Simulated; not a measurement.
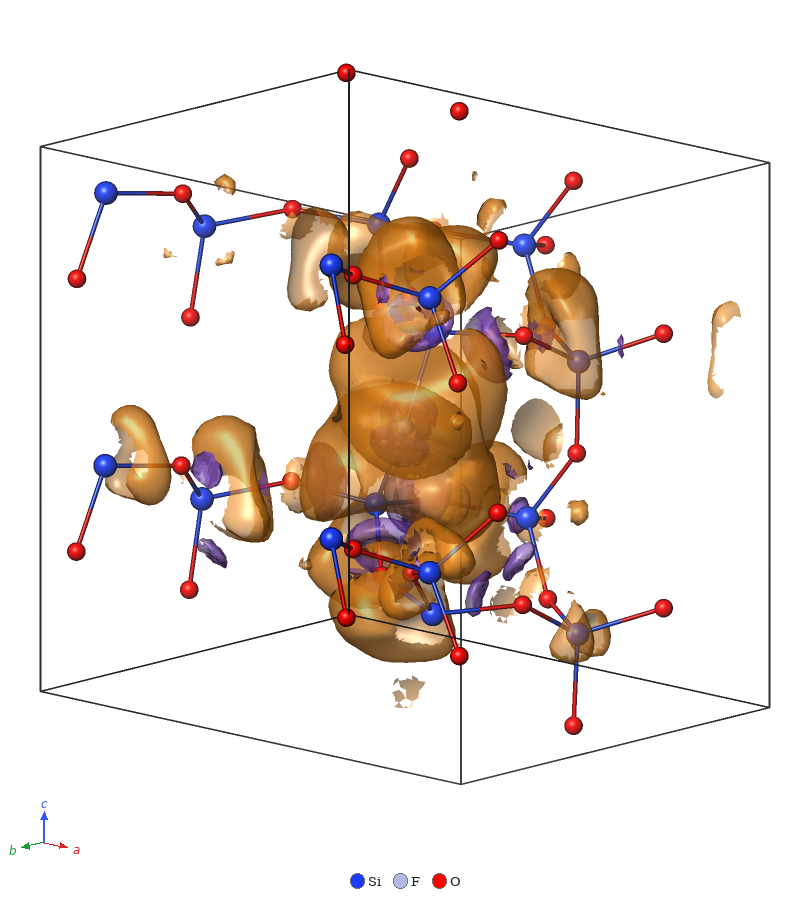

*F on an oxygen site in SiO2 (48-site supercell, charge +1 at the neutral defect's positions). Change of density from the neutral defect, for each electron removed, positive where density is lost: orange surfaces at +0.003 and purple ones at −0.003 1/Å³, in the supercell (defect at the centre) seen at an oblique angle (the regions close to the nuclei are left out). Cores are masked to 0.8 Å (Si), 0.6 Å (F) and 0.6 Å (O).*

Host space group Ima2; k mesh 1×2×1, Gaussian smearing of 0.05 eV; spin-polarised; the charge is compensated by a uniform background, with no correction for the cell's size. The whole host distorts in the relaxation (its database cell isn't a minimum at this level), so more than the defect changes. The F atom has relaxed 0.4 Å away from where it was put; distances are from its end position. Periodic copies of the defect are only 8.0 Å apart, so its states may overlap. The defect started at one place with small seeded moments; other sites and spin states weren't tried.

Computed with an electronic-structure code, DFT PBE, scalar-relativistic, plane waves, PAW.

In a PAW calculation such maps are meaningful between the atoms, not at the nuclei.

**Does the defect hold the charge?**

The map is the change of the whole density, so it holds the host's screening as well as the carrier: about 30 % of it stands above the even share that like atoms far from the site hold, and about 10 % lies on the three atoms within 2.1 Å of the site, out of 48. The largest shares are on the F atom at the site (under 10 %) and two O atoms 2.7 Å from the site (10 % together).
- Shares are sums over atomic cells sized by the Bader volumes.
- Neither charge state keeps a moment in this calculation; in the one with an odd electron count both spins share partly filled bands, which isn't shown to be the ground state.
- The neutral cell has no gap at its Fermi level: its highest electrons sit in a partly filled band, so moments needn't be whole; PBE's narrow gaps, its spreading of carriers and the small cell can add to this.

Run times: 4 timed runs behind this (inputs of 48 atoms) took 4.5 s to 2.2 min of wall time each, on 4 threads of Arm Neoverse V2. Launch command: `dft run input.yaml --threads 4 --pin off --max-ram 10240MiB --backend cpu --events-out ev --progress --plain --runs-dir out`. The machines were shared with other jobs. The program was a development build.
